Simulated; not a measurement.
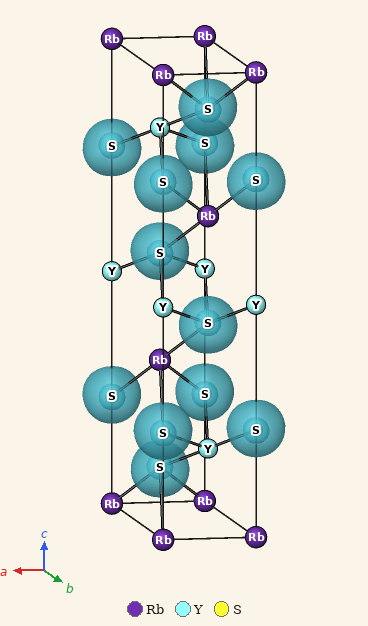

Figure. RbYS₂. Isosurface of the ELF at 0.75 (cyan), seen at an oblique angle. Core shells and regions of very low density are left out. Sticks mark near contacts.

Space group R-3m.

Theory: DFT PBE, scalar-relativistic, plane waves, PAW.

What do the ELF domains correspond to?

At this value the surface marks out six regions wrapped around S (the valence shell of each), counted in one cell of 12 atoms. Any copies at cell faces, edges or corners count once. Along the contacts the grid gives the following. Y–S (2.78 Å): the ELF peaks at about 0.85 in the valence shell of S, 0.9 Å from its nucleus, and is about 0.30 at the midpoint; a closed-shell, largely ionic contact. Rb–S (3.34 Å): the ELF peaks at about 0.85 in the valence shell of S, 0.9 Å from its nucleus, and drops to about 0.05 between the two atoms (a closed-shell, largely ionic contact).

The PBE cell relaxation behind this (4 atoms in its input) took 16 s of wall time on 4 threads of Arm Neoverse V1, with a peak memory of 0.54 GiB. The host was shared, and the program was a development build.
